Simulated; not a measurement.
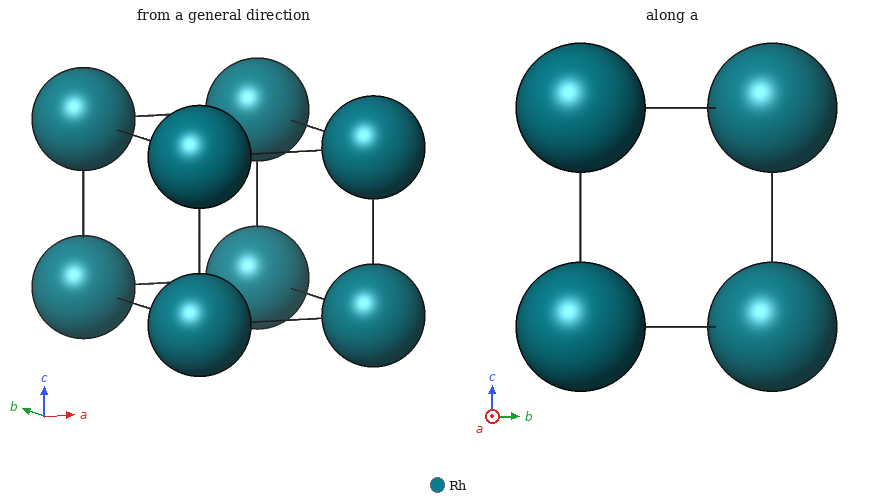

We look at a spheres-only model of the crystal from a general direction and along the a axis. Lines trace the edges of the conventional unit cell.

Cell: a = 2.63 Å, b = 2.63 Å, c = 2.61 Å, α = 90.00°, β = 90.00°, γ = 120.00°.

Question: Determine the atoms per cell.

Answer: 1 (rhodium), counting shared atoms by their share.

Question: Determine the space group.

Answer: P6/mmm (No. 191), with Rh on 1a.

Question: Give the prototype.

Answer: Simple hexagonal.

The cell started as a structure listed in the Materials Project, with elements exchanged, so it need not be a known form of the compound. The cell was then strained or its atoms displaced on purpose. A calculation with the program used it as input.

Cost: the PBE single point behind this took 7.9 s of wall time on one thread (processor not recorded). The program was a development build.
